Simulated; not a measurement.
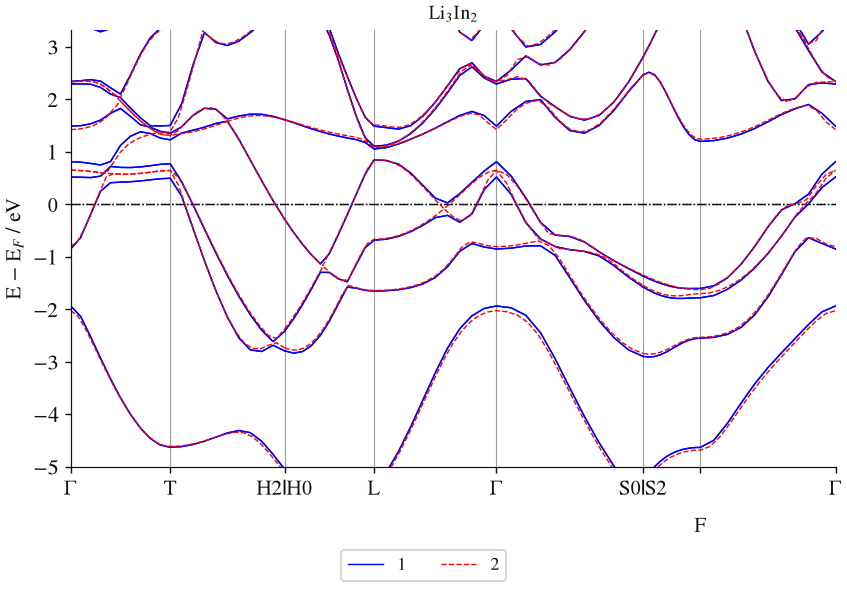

Band structures of Li3In2, space group R-3m (No. 166), 5 atoms in the cell, by two methods on the same cell. Each is counted from its own Fermi level.

Which curve is which? The methods: LDA, PBE+SOC.

Answer. 1 is PBE+SOC; 2 is LDA. PBE+SOC gives a metal and LDA gives a metal. Spin-orbit coupling splits levels that are degenerate without it.

Settings. PBE+SOC: DFT PBE, spin-orbit coupling, plane waves, PAW, 9×9×9 k mesh, 420 eV cutoff. LDA: DFT LDA, scalar-relativistic, plane waves, PAW, no spin polarisation, 9×9×9 k mesh, 420 eV cutoff, Gaussian smearing of 0.1 eV.

Of two timed runs behind this, the shorter needed 2.6 min of wall time and the longer 3.1 min, on one thread of Intel Xeon Platinum 8175M (Skylake/Cascade Lake). Shared hosts; development build.
